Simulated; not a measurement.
## Run report: Ti$_{12}$H$_{2}$N$_{13}$, geometry relaxation (part 5 of 5)

The same run, continued: Ti$_{12}$H$_{2}$N$_{13}$ (slab, 27 atoms in the cell); DFT PBE+D3(BJ), scalar-relativistic, plane waves, PAW, spin-polarised; cutoff 420 eV, 3×3×1 k-mesh, Gaussian smearing of 0.1 eV, collinear spins. The structure derives from an entry of the Crystallography Open Database. The input holds or restrains some coordinates. It belongs to a series of runs on one base structure; here: 1 NH2 a cell, anchor, over a top N site.

## Trajectory as extended XYZ, continued
```
27
Lattice="5.9476 0.0000 0.0000 0.0000 5.9476 0.0000 0.0000 0.0000 22.8195" Properties=species:S:1:pos:R:3:forces:R:3 step=16 energy=-35062.01278
Ti    1.4869    1.4869    8.0000   -0.0409  -0.0364   1.6456
Ti    1.4869    4.4607    8.0000   -0.0357   0.0322   1.6493
Ti    4.4607    1.4869    8.0000    0.0357  -0.0322   1.6493
Ti    4.4607    4.4607    8.0000    0.0409   0.0364   1.6456
N     2.9738    2.9738    8.0000    0.0000   0.0000  -1.9440
N     2.9738    0.0000    8.0000    0.0000   0.0000  -1.5726
N     0.0000    2.9738    8.0000    0.0000   0.0000  -1.5845
N     0.0000    0.0000    8.0000    0.0000   0.0000  -1.4910
Ti    2.9738    2.9738   10.0294    0.0000   0.0000   0.0009
Ti    2.9738    0.0000   10.0714    0.0000   0.0000   0.0001
Ti    0.0000    2.9738   10.0699    0.0000   0.0000   0.0002
Ti    0.0000    0.0000   10.0809    0.0000   0.0000   0.0010
N     4.4661    4.4663   10.0482    0.0002   0.0006   0.0003
N     4.4636    1.4838   10.0610    0.0000  -0.0008   0.0003
N     1.4840    4.4639   10.0610    0.0000   0.0008   0.0003
N     1.4816    1.4813   10.0482   -0.0002  -0.0006   0.0003
Ti    4.4666    4.4649   12.0720   -0.0005   0.0003   0.0006
Ti    4.4212    1.5285   12.1380   -0.0003  -0.0003  -0.0002
Ti    1.5264    4.4191   12.1380    0.0003   0.0003  -0.0002
Ti    1.4810    1.4828   12.0720    0.0005  -0.0003   0.0006
N     0.0000    0.0000   12.2417    0.0000   0.0000  -0.0013
N     0.0000    2.9738   12.2154    0.0000   0.0000   0.0009
N     2.9738    0.0000   12.2211    0.0000   0.0000   0.0004
N     2.9738    2.9738   12.0164    0.0000   0.0000  -0.0005
N     2.9738    2.9738   14.4624    0.0000   0.0000  -0.0045
H     3.4976    3.5763   15.1149    0.0029  -0.0023   0.0016
H     2.4501    2.3713   15.1149   -0.0029   0.0023   0.0016
```

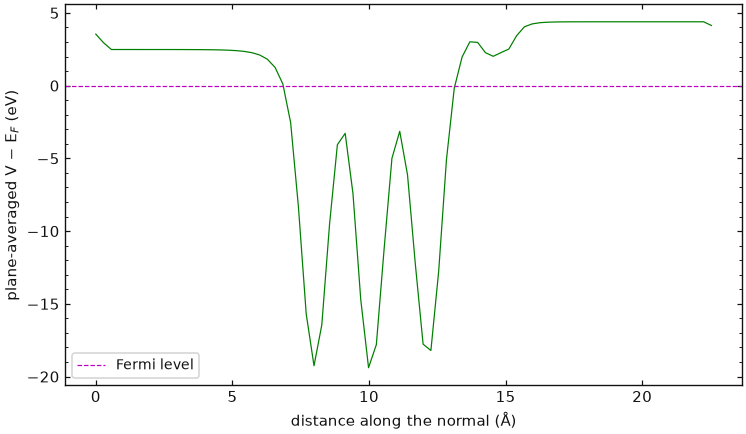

Figure 1. Plane average of the electrostatic potential energy of an electron across the cell, from the Fermi level. The vacuum level lies 4.39 eV above the Fermi level on the upper side and 2.48 eV on the lower.

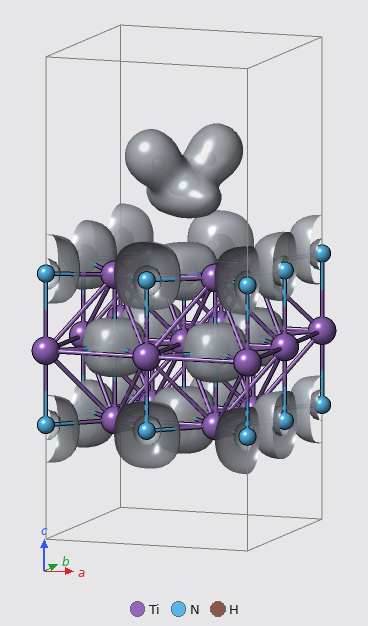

Figure 2. Isosurface of the ELF at 0.65 (grey), seen slightly off an axis. Only the valence region is drawn (cores and ρ < 0.01 e/Å³ removed). Sticks mark near contacts. Along the contacts the grid gives the following. Ti–N (1.99 Å): the ELF is about 0.25 at the midpoint (no shared pair; the contact is polar). In a PAW calculation such maps are meaningful between the atoms, not at the nuclei.

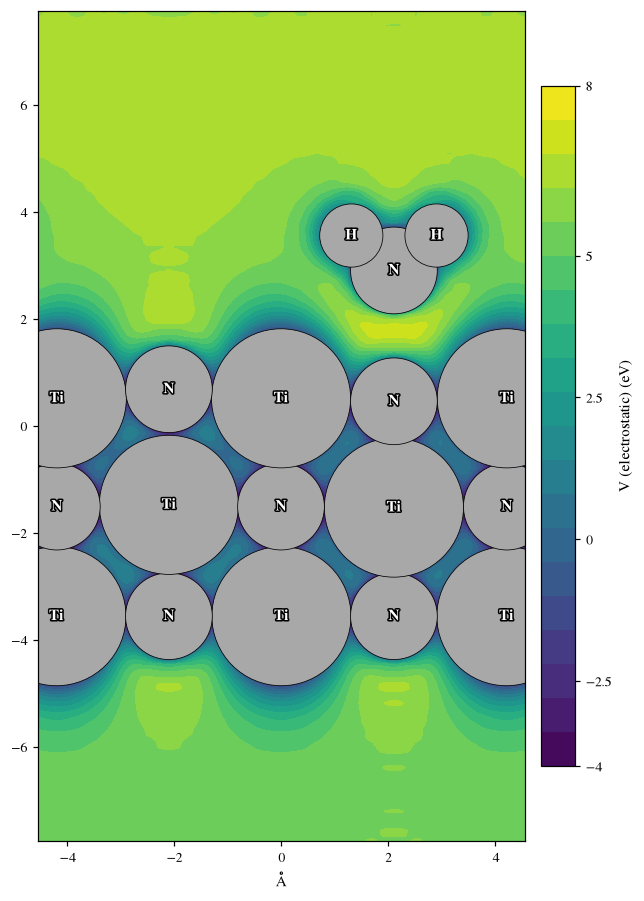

Figure 3. Electrostatic potential energy of an electron on the (11̄0) plane of the calculation cell, a cut from vacuum to vacuum. Grey discs, where drawn, cover atomic cores. Atoms in the plane: Ti, N and H.

## Results in brief

| quantity | value |
| --- | --- |
| outcome | converged under the restraints of the input |
| electrons treated | 211 |
| free energy | −35062.0128 eV |
| work function, top face | 4.39 eV |
| work function, bottom face | 2.48 eV |
| Fermi energy | 2.471 eV |
| gap on the k-point mesh | none (metallic) |
| net moment of the cell | 0.00 μB |
| integrated absolute moment | 0.00 μB |
| final volume | 807.23 Å³ |
| work function (upper face) | 4.39 eV |
| largest force (length of the vector) at the end, held atoms and coordinates included | 1.944 eV/Å |
| hardware | 8 threads of Arm Neoverse V1, 24 GiB of memory available, shared host |
| wall time | 9.2 min (CPU time 72 min) |
| peak memory | 4.1 GiB |

The program warns: starting moments were lost or changed; the exchange-correlation potential is rough where the density is thin.
